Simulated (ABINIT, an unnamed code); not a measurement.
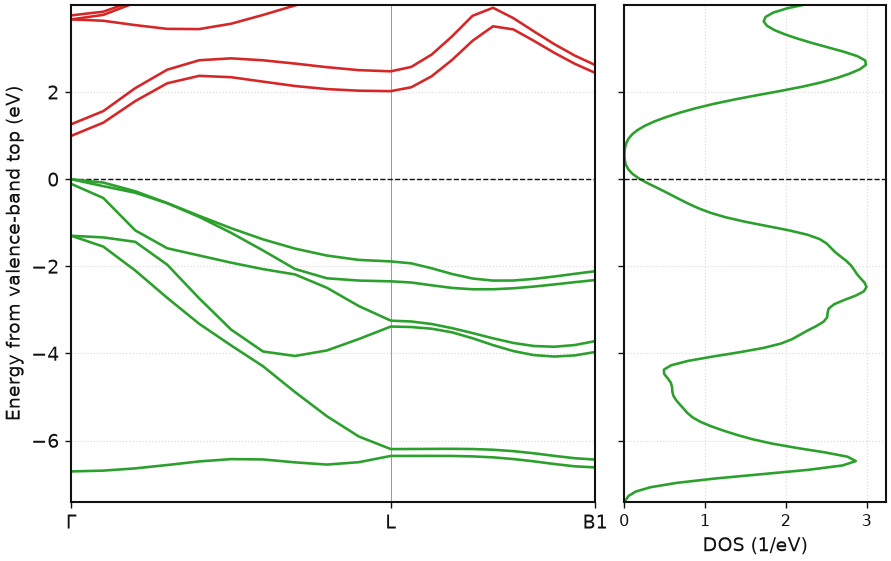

Band structure and density of states. Energies are counted from the top of the valence band. The DOS curve is built from the levels of the k mesh with Gaussians 0.55 eV wide, which also blur the band edges; ripples of that width can come from the mesh.

**Which of these calculations gave it?**
A. Tl, space group P6_3/mmc (No. 194), 4 atoms in the cell (a = 3.509 Å, c = 11.266 Å (hexagonal axes)); PBE
B. MnO2, space group P6_3/mmc (No. 194), 6 atoms in the cell (a = 2.855 Å, c = 10.222 Å (hexagonal axes)); PBEsol
C. Ga2AsP, space group R3m, 4 atoms in the primitive cell (a = 3.930 Å, c = 19.252 Å (hexagonal axes)); PBE

C. The material is gapped. The gap along this path is 1.00 eV and direct: both edges lie at Γ. Two bands meet at the valence-band top at Γ: it is doubly degenerate (spin aside). The next level lies only 0.11 eV lower. The top valence band spans 2.3 eV and the lowest conduction band 2.5 eV.

unnamed code; PBE, all-electron LAPW, no spin polarisation, no spin-orbit coupling, 8×8×8 k mesh.

Spin-orbit coupling is left out, which matters for As. LDA, GGA and most meta-GGA functionals understate gaps. The cell comes from a database of computed structures, and whether it is the stable form of this composition wasn't checked. In reduced coordinates of the cell that was run, L is (0.5, 0, 0) and B1 is (0.5, 0.188, −0.188).

Wall times: PBE band structure in the unnamed code (2 runs, 4 atoms), 25 to 71 s each on 2 threads. They ran on various AMD EPYC and Intel Xeon processors. The hosts were shared, and the unnamed code was a development build.
